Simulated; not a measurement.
Cell and atoms:

```
CELL_PARAMETERS angstrom
4.14869 0.00000 0.00000
-2.07434 3.59287 0.00000
0.00000 0.00000 6.81099
ATOMIC_POSITIONS crystal
In 0.66667 0.33333 0.50022
In 0.33333 0.66667 0.00022
P 0.66667 0.33333 0.87478
P 0.33333 0.66667 0.37478
```

Question: Give a crystallographic description of this input.

Answer: Formula: InP. Its lattice is primitive hexagonal, its space group P6_3mc (No. 186). Among the common structure types it is wurtzite. The cell holds 4 atoms (2 In, 2 P), Z = 2. Each In atom has four P in a tetrahedral arrangement at 2.54 to 2.55 Å around it. P is linked to four In in a tetrahedral arrangement at 2.54 to 2.55 Å. The bonds build a three-dimensional framework.

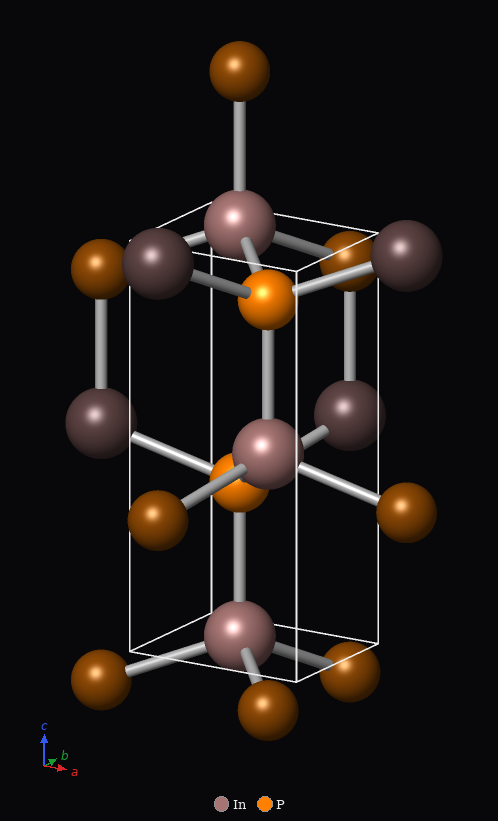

The figure gives a ball-and-stick picture of the atoms, viewed slightly off an axis. Atoms at the boundary of the conventional unit cell (the box) are drawn once for each face, edge or corner they touch. Neighbours across the faces are drawn wherever a bond reaches them, in fainter colours. Colours: indium brown, phosphorus orange.

The initial geometry was a structure listed in the Materials Project. Earlier steps of the study may have refined or changed the cell and positions. It went into a calculation with the program.

Run time: a run of the calculation behind this (4 atoms in its input, 3 SCF iterations) needed 29 s of wall time on one thread of AMD EPYC 7R43 (Zen 3), with a peak memory of 0.46 GiB. The command was `dft run input.yaml --threads 1 --pin off --max-ram 2560MiB --backend cpu --events-out ev --progress --plain --runs-dir out`. The host was shared, and the program was a development build.
